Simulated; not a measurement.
**Single-point calculation of MoTe2**

MoTe2 (slab, 3 atoms in the cell), computed with DFT PBE+D3(BJ), scalar-relativistic, plane waves, PAW, PAW set soft_1, no spin polarisation.

The structure derives from an entry of the Crystallography Open Database.

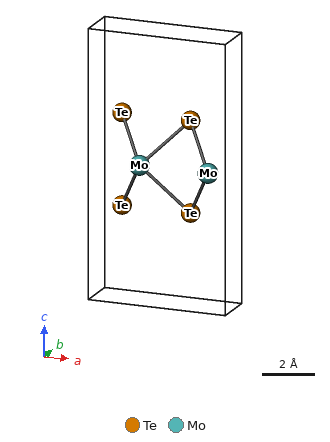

Fig. 1: The input geometry (ball-and-stick view of the 2 × 1 repeat of the cell, with the vacuum cut short, seen slightly off an axis). An atom can appear more than once, as a periodic image. Near neighbours in the periodic cell (some may lie outside the picture): Te has 3 Mo at 2.72 Å; Mo has 6 Te at 2.72 Å.

Key numbers

| quantity | value |
| --- | --- |
| outcome | converged |
| electrons treated | 46 |
| free energy | −18918.1448 eV |
| vacuum level above the Fermi level, top face | 4.23 eV |
| vacuum level above the Fermi level, bottom face | 4.23 eV |
| Fermi energy | 2.083 eV |
| gap on the k-point mesh | 1.19 eV |
| vacuum level above the Fermi level (upper face) | 4.23 eV |
| largest force (length of the vector) | under 0.001 eV/Å |
| hardware | 1 thread of Arm Neoverse V2, 24 GiB of memory available, shared host |
| wall time | 7.4 s |
| peak memory | 0.37 GiB |

The input
```yaml
crystal:
  lattice:
    - [3.5038814672, 0.0, 0.0]
    - [-1.7519407336, 3.0344503624, 0.0]
    - [0.0, 0.0, 19.1338598412]
  atoms:
    - { symbol: Te, position: [0.3333333333, 0.6666666667, 0.2090534808] }
    - { symbol: Mo, position: [0.6666666667, 0.3333333333, 0.3040123618] }
    - { symbol: Te, position: [0.3333333333, 0.6666666667, 0.3989712428] }
basis:
  ecutwfc: 420
kpoints:
  mp_grid: { grid: [9, 9, 1] }
hamiltonian:
  xc: pbe
  pseudopotentials: { kind: paw, paw: { folder: soft_1 } }
  dispersion: d3bj
scf:
  occupations: { method: gaussian, width: 0.05 }
output:
  forces: true
  eigenvalues: true
efield:
  axis: 3
  dipole_correction: true
  ramp_width: 0.04
```

Launched with:
```bash
dft run input.yaml --threads 1 --pin off --max-ram 3072MiB --backend cpu --events-out ev --progress --plain --runs-dir out
```

What the program printed
```
Engine: dft, aarch64-unknown-linux-gnu
Pseudopotentials: kind: paw
Pseudopotential: Te, paw, valence charge 16, recommended cutoff 420 eV (normal), [file]
Pseudopotential: Mo, paw, valence charge 14, recommended cutoff 420 eV (normal), [file]
Functional definition: PBE
  parameter kappa = 0.804
  parameter beta = 0.06672455060314922
  exchange = pbe_x(kappa = kappa, mu = beta*pi^2/3)
  correlation = pbe_c(beta = beta)
Crystal: 3 atoms, lattice volume = 203.438 Å³
Basis set: ecut = 420 eV, 3969 PW (Γ), exchange–correlation on 48×48×256 points (8 copies of the dense FFT grid, shifted against one another)
Bands: 28, of which v1, the nominal top of the filled ones, is band 23 counted from 1 (22 counted from 0)
Symmetry: 6 space group operations
k-points: 12 of 81 (time reversal used)
Non-local potential: Te, projectors of the file, l = 0: 2, l = 1: 2, l = 2: 2, l = 3: 1
Non-local potential: Mo, projectors of the file, l = 0: 3, l = 1: 2, l = 2: 2, l = 3: 1
PAW form: soft (Blöchl's): semilocal exchange-correlation on the pseudo side does not see the compensation charge
PAW one-centre angular grid: Te, 590 points (default); XC on 64 Gauss nodes
PAW one-centre angular grid: Mo, 590 points (default); XC on 64 Gauss nodes
Initial density: superposition of atomic densities (neutral atoms: chi_scale 0, normalization atom)
Initial wavefunctions: pseudopotential atomic-orbital guess
Functional: x = pbe(κ = 0.804, μ = 0.2195149727645171), c = pbe(β = 0.06672455060314922)
SCF iter   1: F=—  HF=-18918.789369 eV  |F-HF|=—  |Δ(HF+E_count)|=         —  Δρ=2.97e-2  dr2=2.44e0  ethr=3.10e-3  p=-0.000 e·Å  D=-1.89e-7 V/Å  ΔV_dip=0.00 eV  dr2_dipole=9.31e-8  V_vac-E_F(+/−)=4.97/4.97 eV  ⟨swp⟩=10.4  Hψ=1859  notcnv=0
efield: sawtooth ramp at fractional position 0.7840 (placed from the atoms, in the widest stretch of the axis that holds none; the zero of the levels goes with the place), width 0.0400; the density the first Hamiltonian is built on has a dipole p = -0.000 e·Å; the dipole correction subtracts the counter field D = -1.89e-7 V/Å, which shifts the + side's vacuum level by +0.00 eV against the − side's; the planar-averaged density in the ramp window peaks in size at 4.6e-7 e/Å³
preconditioner: auto → Resta (q_TF=auto, 2.130 Å⁻¹)  ε∞=3.1  [insulator: Δε(μ)=1.230 eV  Ē_g=7.667 eV  σ=0.050 eV  W_gap=1.00  n_scr=30 (ndim 8)  ℏωp=11.0 eV  f_vac=0.603  D(μ)=0.00/eV (n_scr^D=0)  ε∞_Penn≈3.1  vacuum switching on, ρ_ref=4.3e-3 e/Å³]
SCF iter   2: F=—  HF=-18918.366942 eV  |F-HF|=—  |Δ(HF+E_count)|=   4.22e-1  Δρ=1.50e-2  dr2=1.83e0  ethr=3.10e-3  p=-0.000 e·Å  D=-6.85e-5 V/Å  ΔV_dip=0.00 eV  dr2_dipole=6.38e-7  V_vac-E_F(+/−)=5.40/5.40 eV  ⟨swp⟩=3.0  Hψ=672  notcnv=0  defer=12
SCF iter   3: F=—  HF=-18918.202132 eV  |F-HF|=—  |Δ(HF+E_count)|=   1.65e-1  Δρ=1.12e-2  dr2=3.72e-1  ethr=3.10e-3  p=0.000 e·Å  D=4.70e-5 V/Å  ΔV_dip=-0.00 eV  dr2_dipole=2.07e-7  V_vac-E_F(+/−)=4.35/4.35 eV  ⟨swp⟩=2.8  Hψ=470  notcnv=0  defer=12
SCF iter   4: F=—  HF=-18918.155443 eV  |F-HF|=—  |Δ(HF+E_count)|=   4.67e-2  Δρ=5.09e-3  dr2=6.66e-2  ethr=8.09e-4  p=-0.000 e·Å  D=-1.06e-5 V/Å  ΔV_dip=0.00 eV  dr2_dipole=3.55e-10  V_vac-E_F(+/−)=4.37/4.37 eV  ⟨swp⟩=2.0  Hψ=484  notcnv=0  defer=12
SCF iter   5: F=—  HF=-18918.145038 eV  |F-HF|=—  |Δ(HF+E_count)|=   1.04e-2  Δρ=9.87e-4  dr2=2.33e-3  ethr=1.45e-4  p=0.000 e·Å  D=3.62e-5 V/Å  ΔV_dip=-0.00 eV  dr2_dipole=1.19e-7  V_vac-E_F(+/−)=4.29/4.29 eV  ⟨swp⟩=2.0  Hψ=455  notcnv=0  defer=12
SCF iter   6: F=—  HF=-18918.144878 eV  |F-HF|=—  |Δ(HF+E_count)|=   1.59e-4  Δρ=3.75e-4  dr2=4.68e-4  ethr=5.07e-6  p=-0.000 e·Å  D=-1.70e-4 V/Å  ΔV_dip=0.00 eV  dr2_dipole=3.26e-6  V_vac-E_F(+/−)=4.25/4.25 eV  ⟨swp⟩=2.0  Hψ=426  notcnv=0  defer=12
SCF iter   7: F=—  HF=-18918.144803 eV  |F-HF|=—  |Δ(HF+E_count)|=   7.55e-5  Δρ=6.12e-5  dr2=6.60e-5  ethr=1.02e-6  p=0.000 e·Å  D=4.40e-4 V/Å  ΔV_dip=-0.01 eV  dr2_dipole=2.13e-5  V_vac-E_F(+/−)=4.23/4.24 eV  ⟨swp⟩=2.0  Hψ=412  notcnv=0  defer=12
SCF iter   8: F=—  HF=-18918.144782 eV  |F-HF|=—  |Δ(HF+E_count)|=   2.05e-5  Δρ=3.92e-5  dr2=2.80e-5  ethr=1.44e-7  p=-0.000 e·Å  D=-2.85e-4 V/Å  ΔV_dip=0.01 eV  dr2_dipole=9.23e-6  V_vac-E_F(+/−)=4.24/4.23 eV  ⟨swp⟩=2.1  Hψ=399  notcnv=0  defer=12
SCF iter   9: F=—  HF=-18918.144781 eV  |F-HF|=—  |Δ(HF+E_count)|=   1.64e-6  Δρ=2.00e-5  dr2=5.17e-6  ethr=6.09e-8  p=-0.000 e·Å  D=-1.19e-4 V/Å  ΔV_dip=0.00 eV  dr2_dipole=1.53e-6  V_vac-E_F(+/−)=4.23/4.23 eV  ⟨swp⟩=1.9  Hψ=354  notcnv=0  defer=12
SCF iter  10: F=—  HF=-18918.144780 eV  |F-HF|=—  |Δ(HF+E_count)|=   3.97e-7  Δρ=5.72e-6  dr2=3.85e-7  ethr=1.12e-8  p=-0.000 e·Å  D=-3.51e-5 V/Å  ΔV_dip=0.00 eV  dr2_dipole=1.15e-7  V_vac-E_F(+/−)=4.23/4.23 eV  ⟨swp⟩=2.0  Hψ=404  notcnv=0  defer=12
SCF iter  11: F=-18918.144780 eV  HF=-18918.144780 eV  |F-HF|=1.52e-8  |Δ(HF+E_count)|=   3.52e-8  Δρ=1.56e-6  dr2=1.49e-8  ethr=2.17e-10  p=-0.000 e·Å  D=-6.74e-6 V/Å  ΔV_dip=0.00 eV  dr2_dipole=3.11e-9  V_vac-E_F(+/−)=4.23/4.23 eV  ⟨swp⟩=13.2  Hψ=1534  notcnv=0
SCF 1 converged in 11 iterations: F = -18918.144780 eV  dr2 = 1.49e-8
  greatest PAW one-centre occupation: 0.999 electrons in one spin orbital (limit 2), on the Mo atom at site 1 (counted from 0), in its partial waves of l = 0
```

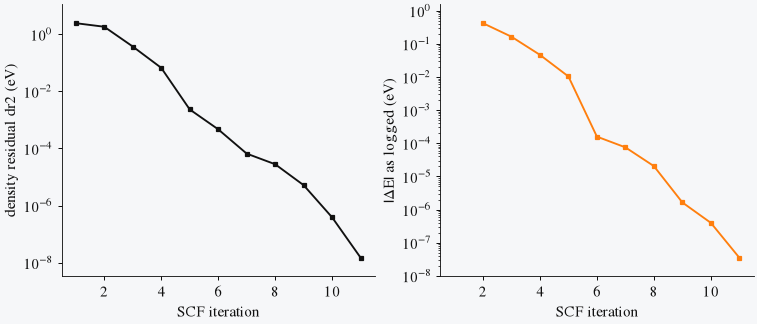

Fig. 2: Convergence of the self-consistent field: density residual dr2 and size of the energy change against the SCF iteration. The residual falls at every step.

```
SCF converged after 11 iterations
Free energy (F): -18918.144780 eV
Harris-Foulkes:  -18918.144780 eV  (|F-HF|=1.52e-8)
Internal energy: -18918.144780 eV  (E = F + TS)
E sigma→0 (E₀):  -18918.144780 eV
Fermi energy:    2.082734 eV
Dipole field:    D = 0.000068 V/Å  (p = 0.000076 e·Å, saw-weighted, corrected)
Work function:   Φ+ = 4.2294 eV   Φ− = 4.2307 eV
Levels:          The Fermi level and band energies are counted from a zero that moves with the ramp; work functions are not
--- Per-component energies (eV) ---
  E_band       = -1069.339776
  E_kinetic    = 767.819024
  E_local      = -32802.608332  (includes V_loc(G=0)·N_el)
  E_nonlocal   = 282.606839
  E_hartree    = 16030.457616
  E_xc         = -420.928569
  E_vxc        = -423.344535  (∫ρ·V_xc dr)
  E_paw        = -12556.337617  (= ΣΔE_a)
  E_vpaw       = -954.722218  (= ΣTr[D̂ρ^β])
  E_aug_tail   = 0.000232  (compensation charges beyond the density's cutoff)
  E_efield     = 0.000000  (sawtooth field / dipole correction)
  E_vefield    = 0.000000  (∫n·V_field dr)
  E_ewald      = 9782.050663
  E_disp       = -1.204636  (pairwise vdW)
  E_smearing   = -0.000000  (= −TS)
  E_closure    = 0.000000  (closes the sum)
  Σ components = -18918.144780   (vs F -18918.144780, Δ=0.00e0)
--- Forces (eV/Å), atoms counted from 1 ---
  atom   1  Te     0.00000000     0.00000000    -0.00038551
  atom   2  Mo     0.00000000    -0.00000000    -0.00004566
  atom   3  Te     0.00000000     0.00000000     0.00040604
  max |Σ_I F_I| component: 2.51e-5 eV/Å
--- Band table (eV; the first three rows and the last of 12) ---
  k-point 0: bands = ["-59.1700", "-35.0513", "-35.0513", "-35.0409", "-35.0409", "-34.9790", "-34.9790", "-34.9682", "-34.9682", "-34.9554", "-34.9472", "-33.3396", "-33.1734", "-33.1734", "-11.2192", "-10.2970", "-3.5642", "-0.3830", "-0.1081", "-0.1081", "0.6688", "0.6688", "0.9066", "4.6872", "4.6872", "4.9609", "4.9609", "5.5968"]
  k-point 1: bands = ["-59.1688", "-35.0502", "-35.0484", "-35.0428", "-35.0383", "-34.9800", "-34.9796", "-34.9717", "-34.9684", "-34.9543", "-34.9457", "-33.3312", "-33.1904", "-33.1765", "-11.0441", "-10.1736", "-3.3731", "-0.6485", "-0.4871", "0.0363", "0.4465", "0.7335", "0.8997", "4.0516", "4.0572", "4.5972", "4.8162", "5.8547"]
  k-point 2: bands = ["-59.1660", "-35.0482", "-35.0473", "-35.0409", "-35.0318", "-34.9827", "-34.9810", "-34.9798", "-34.9691", "-34.9516", "-34.9421", "-33.3102", "-33.2333", "-33.1846", "-10.5484", "-9.8255", "-2.8952", "-1.4320", "-1.2825", "-0.0337", "0.4043", "0.4238", "0.7249", "3.0765", "3.6793", "3.8875", "5.0357", "6.3748"]
  k-point 11: bands = ["-59.1591", "-35.0546", "-35.0324", "-35.0284", "-35.0278", "-34.9995", "-34.9888", "-34.9743", "-34.9739", "-34.9478", "-34.9339", "-33.2907", "-33.2605", "-33.2488", "-8.8112", "-8.6326", "-3.1007", "-2.9558", "-2.3827", "-1.5483", "-1.4414", "-0.3162", "1.4880", "2.6775", "3.3008", "4.0915", "5.6490", "6.6201"]
```

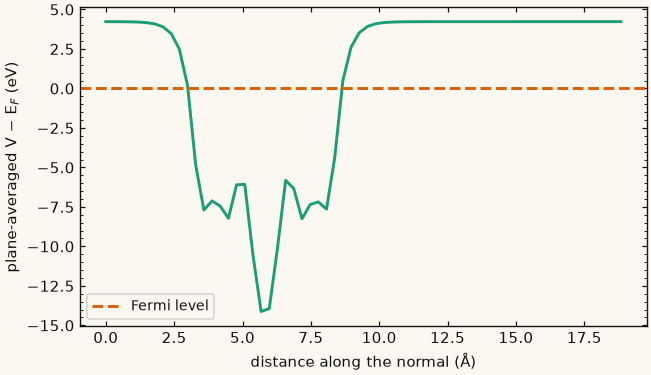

Fig. 3: Plane average of the electrostatic potential energy of an electron across the cell, from the Fermi level. The vacuum level lies 4.23 eV above the Fermi level.

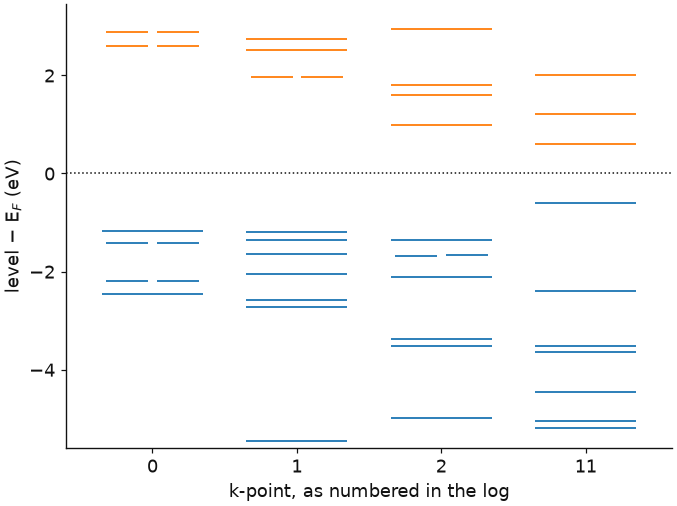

Fig. 4: Kohn–Sham levels near the Fermi level (dotted) at the few k-points that the log prints; levels within 0.02 eV of each other stand side by side. Among these points the highest filled and lowest empty levels are 1.19 eV apart, which is the gap on the mesh.
